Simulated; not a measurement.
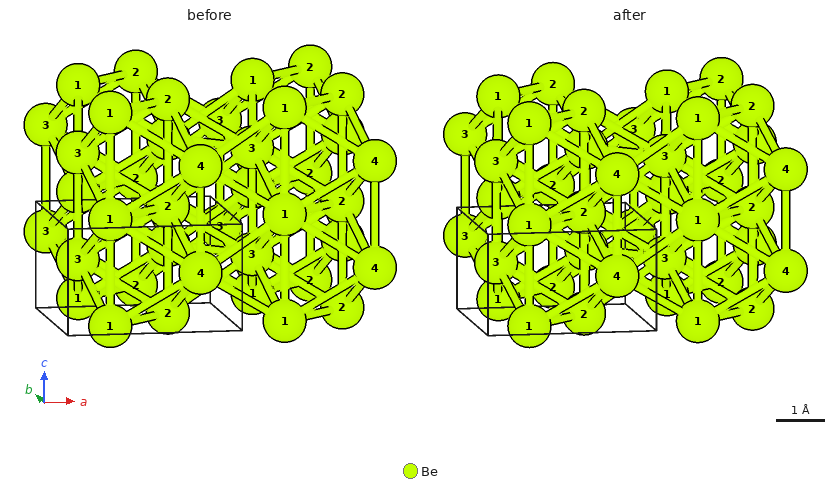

Left: a symmetric starting cell of Be. Right: the same structure after one change, at the same scale. The picture is a ball-and-stick view of the cell of the calculation, repeated 2 × 2 × 2 with one cell outlined, seen slightly off an axis.

Method: DFT PBEsol, scalar-relativistic, plane waves, PAW. Set-up: plane-wave cutoff 420 eV; k-point mesh 10 × 10 × 16; occupations gaussian; smearing width 0.1 eV; no spin polarisation.

Q: Which change leads from the left to the right?

A: The cell is strained by −4.9 % along c and −3.4 % across it (volume −11.2 %) and atoms are displaced by 0.03 Å relative to the cell: Be2 0.03 Å along [−2 −3 0]. No relaxation follows. The starting cell wasn't computed here and needn't be at equilibrium, so the pressure needn't be due to the change alone.

Q: And its effect?

A: The pressure is 16.4 GPa (not all of it need come from the change, since the unchanged cell can be under pressure at this level too). The principal stresses (compression positive) are 17.7 GPa along c and 15.8 GPa across it. The largest forces, 0.33 eV/Å, act on Be1, Be2, Be3 and Be4; on Be3 it points along [3 −2 0]. Among the bonded contacts that change: Be–Be 2.147 → 2.017 Å, Be–Be 2.281 → 2.170 Å, Be–Be 2.222 → 2.139 to 2.151 Å. The space group (tolerance 0.01 Å) goes from P4_2/mnm (No. 136) to P4_2/m (No. 84).

The PBEsol single point behind this (4 atoms in its input) took 3 s on one thread (processor not recorded). The program was a development build.
